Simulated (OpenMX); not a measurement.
## A series of single points on YZn

System: YZn (Pm-3m, 2 atoms in the cell).
Method: Kohn-Sham DFT of a periodic cell, PBE, OpenMX 2013 PBE set, no spin polarisation (OpenMX 3.8.5).

The 7 runs differ only in the geometry, by an even scaling of the cell at fixed fractional positions. The structure derives from an entry of the Crystallography Open Database.

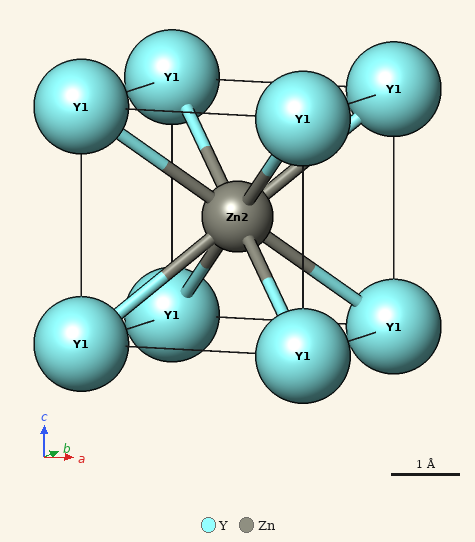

Figure 1. The structure of run 4 (ball-and-stick view of the cell of the calculation, seen slightly off an axis; atoms are numbered from 1 in the order of the input).

## Input of run 4
```
System.CurrrentDirectory             ./
System.Name                          YZn
DATA.PATH                            ./DFT_DATA13
level.of.stdout                      1
level.of.fileout                     0
Species.Number                       2
<Definition.of.Atomic.Species
  Y   Y8.0-s3p2d2            Y_PBE13
  Zn  Zn6.0H-s3p2d1          Zn_PBE13H
Definition.of.Atomic.Species>

Atoms.Number                         2
Atoms.SpeciesAndCoordinates.Unit     FRAC
<Atoms.SpeciesAndCoordinates
    1  Y     0.0000000000    0.0000000000    0.0000000000   5.500  5.500
    2  Zn    0.5000000000    0.5000000000    0.5000000000  10.000 10.000
Atoms.SpeciesAndCoordinates>

Atoms.UnitVectors.Unit               Ang
<Atoms.UnitVectors
     3.5600000000    0.0000000000    0.0000000000
     0.0000000000    3.5600000000    0.0000000000
     0.0000000000    0.0000000000    3.5600000000
Atoms.UnitVectors>

scf.XcType                           GGA-PBE
scf.SpinPolarization                 off
scf.ElectronicTemperature            580.226
scf.energycutoff                     500.0
scf.maxIter                          100
scf.EigenvalueSolver                 band
scf.Kgrid                            9 9 9
scf.Mixing.Type                      rmm-diisk
scf.Init.Mixing.Weight               0.05
scf.Min.Mixing.Weight                0.001
scf.Max.Mixing.Weight                0.3
scf.Mixing.History                   25
scf.Mixing.StartPulay                8
scf.criterion                        1.0e-8
scf.stress.tensor                    on
MD.Type                              nomd
```

Command:
```bash
openmx YZn.dat -nt 1 > YZn.std
```

Run 6 has the same physical settings and fractional positions; its lattice vectors (Å) are:
```
   3.606847    0.000000    0.000000
   0.000000    3.606847    0.000000
   0.000000    0.000000    3.606847
```

## Results, with one run withheld

| run | volume per atom (Å³) | free energy per atom, from the lowest run given (meV) |
| --- | --- | --- |
| 1 | 21.205 | 31.16 |
| 2 | 21.657 | 17.16 |
| 3 | 22.108 | 7.55 |
| 4 | 22.559 | 1.87 |
| 5 | 23.010 | 0.00 |
| 6 | 23.461 | ? |
| 7 | 23.913 | 5.44 |

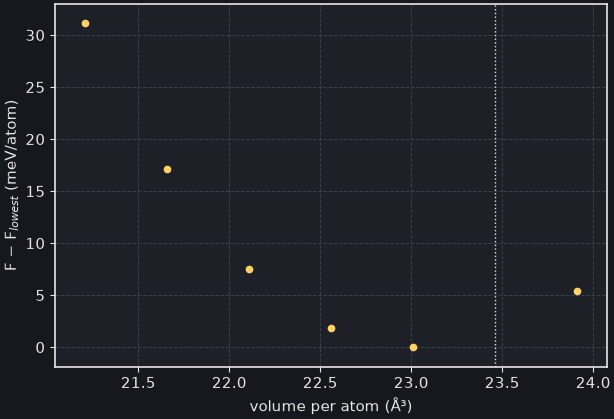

Figure 2. Free energy per atom of the runs given; the dotted line marks run 6.

Fit the runs given and predict run 6.

A cubic polynomial in V^(−2/3) (the Birch–Murnaghan form), fitted to the 6 runs given, misses them by at most 0.07 meV per atom. With x = V^(−2/3) − 0.12592 Å⁻², it reads F = 3.7129 + 3071.7 x + 6.2473e+05 x² + 2.9667e+05 x³ (meV per atom). At run 6 it gives 1.22 meV per atom, and the run itself gives 1.32. The fit has its minimum at 23.053 Å³ per atom, where V d²F/dV² gives 58.6 GPa: the bulk modulus at this level, since symmetry fixes the shape and the positions.

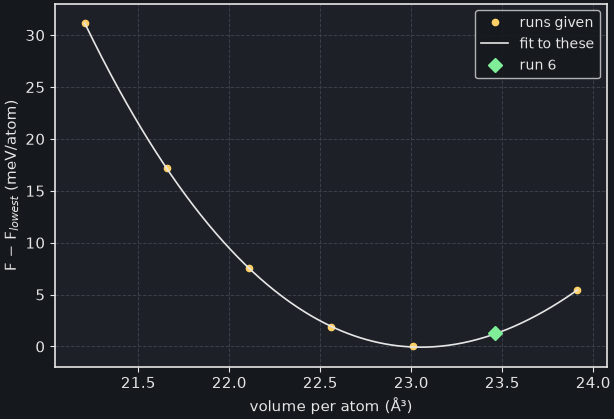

Figure 3. The fit and the withheld run.

## Some lines of the output (run 6)
```
[...]
  Cell_Volume =    316.650253859094 (Bohr^3)
        Total energy (Hartree) at MD = 1
   kloop=0
   kloop=1
   kloop=364
```

Notes: With a small basis of atomic orbitals these values can differ much from converged plane-wave results.

Cost: 7 timed runs behind this (PBE single point; inputs of 2 atoms) took 89 s to 1.8 min of wall time each (median 96 s), on one thread of Intel Xeon 6975P-C (Granite Rapids). The hosts were shared, so the times are rough.
